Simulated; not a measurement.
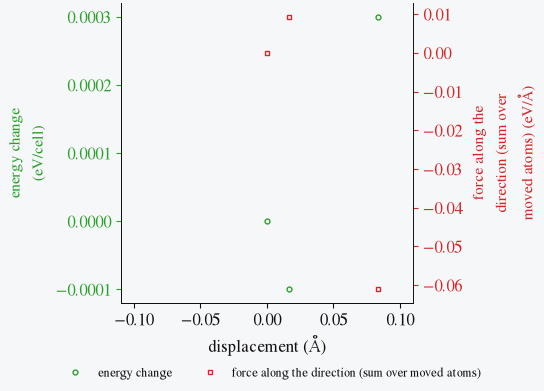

Plotted: energy change and force along the direction (sum over moved atoms) against displacement for BaTiO₃, space group Pm-3m (No. 221).

Structure:
```yaml
crystal:
  lattice:
    - [3.99397, 0.00000, 0.00000]
    - [0.00000, 3.99397, 0.00000]
    - [0.00000, 0.00000, 3.99410]
  atoms:
    - { symbol: Ba, position: [0.00000, 0.00000, 0.00000] }
    - { symbol: Ti, position: [0.50000, 0.50000, 0.50000] }
    - { symbol: O, position: [0.50000, 0.50000, 0.00000] }
    - { symbol: O, position: [0.50000, 0.00000, 0.50000] }
    - { symbol: O, position: [0.00000, 0.50000, 0.50000] }
```

Computed with an electronic-structure code: one atom of a crystal moved along a line, all else fixed, by plane-wave density functional theory with PAW datasets, free energies less that of the undisturbed cell; scalar-relativistic. Level: r2SCAN, no spin polarisation.

wave cutoff 500 eV; k mesh 8×8×8; occupations Gaussian; smearing width 0.05 eV; k shift (0, 0, 0) (mesh steps); start relaxed; moved atom 2; direction (1, 0, 0) (Cartesian unit vector).

The points at displacement −0.0667, 0.0333 and 0.1 follow from computed ones by symmetry.

The points at displacement −0.1000 Å, −0.0667 Å, −0.0333 Å, 0.0333 Å, 0.0500 Å, 0.0667 Å and 0.1000 Å are left out of the plot. What values does the calculation give there?

```json
{"displacement (Å)": "-0.1000", "energy change (eV/cell)": "0.0018", "force along the direction (sum over moved atoms) (eV/Å)": "0.1289"}
{"displacement (Å)": "-0.0667", "energy change (eV/cell)": "-0.0004", "force along the direction (sum over moved atoms) (eV/Å)": "0.0178"}
{"displacement (Å)": "-0.0333", "energy change (eV/cell)": "-0.0003", "force along the direction (sum over moved atoms) (eV/Å)": "-0.0129"}
{"displacement (Å)": "0.0333", "energy change (eV/cell)": "-0.0003", "force along the direction (sum over moved atoms) (eV/Å)": "0.0129"}
{"displacement (Å)": "0.0500", "energy change (eV/cell)": "-0.0004", "force along the direction (sum over moved atoms) (eV/Å)": "0.0055"}
{"displacement (Å)": "0.0667", "energy change (eV/cell)": "-0.0004", "force along the direction (sum over moved atoms) (eV/Å)": "-0.0178"}
{"displacement (Å)": "0.1000", "energy change (eV/cell)": "0.0018", "force along the direction (sum over moved atoms) (eV/Å)": "-0.1289"}
```

Run times: 7 of the runs behind this (r2SCAN single point; inputs of 5 atoms) took 15 to 38 s of wall time each (median 27 s), on one thread of Intel Xeon 6975P-C (Granite Rapids). Launch command: `dft run input.yaml --threads 1 --pin off --max-ram 2560MiB --backend cpu --events-out ev --progress --plain --runs-dir out`. The hosts were shared, so the times are rough. The program was a development build.
